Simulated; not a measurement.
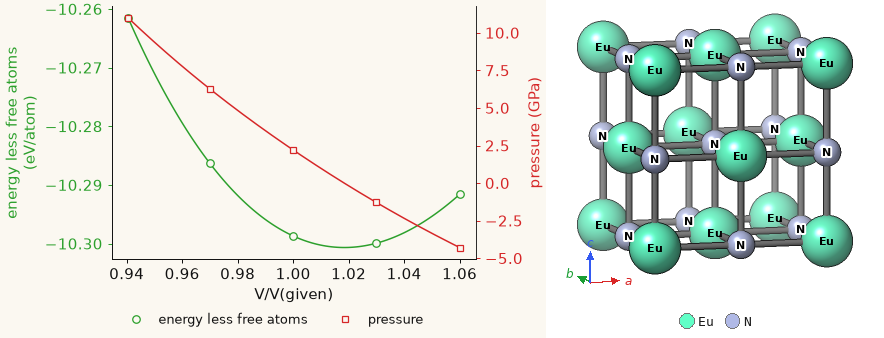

Calculation: periodic Kohn-Sham DFT of a crystal at fixed atoms, scaled to the stated factor times the given cell; pressure positive in compression, energy less spherical unpolarised free atoms. Level: PBE, collinear spin. The state reached is ferromagnetic.

- method: all-electron LAPW
- relativity: scalar
- k mesh: 11×11×11
- occupations: Fermi–Dirac
- smearing width: 0.03 eV
- basis error target: 0.5 (meV/atom)
- nucleus: Gaussian

Cell as given: a = 3.545 Å, b = 3.545 Å, c = 3.545 Å, α = 60.00°, β = 60.00°, γ = 60.00°; 2 atoms.

Energy less free atoms and pressure against V/V(given) for EuN, space group Fm-3m (No. 225). The conventional cell is drawn beside the plot.

V(given) is 15.76 Å³/atom.

A third-order Birch–Murnaghan fit gives V0 = 16.05 Å³/atom, B0 = 116 GPa and B′ = 4.2. The energy less free atoms is −10.2615 eV/atom at V/V(given) 0.941 and −10.2916 eV/atom at 1.060; the lowest computed point is at V/V(given) 1.030 (−10.2999 eV/atom). The pressure falls from 11.0 GPa at V/V(given) 0.941 to −4.3 GPa at 1.060, and changes sign near 1.019.

Keep in mind: no spin-orbit coupling on heavy atoms; open f shell, the state may not be the lowest.

Run times: 5 timed runs behind this (inputs of 2 atoms) took 53 to 74 s of wall time each (median 54 s), on one thread of Arm Neoverse V2. Launch command: `dft run input.yaml --threads 1 --pin off --max-ram 3072MiB --backend cpu --events-out ev --progress --plain --runs-dir out`. The hosts were shared, so the times are rough. The program was a development build.
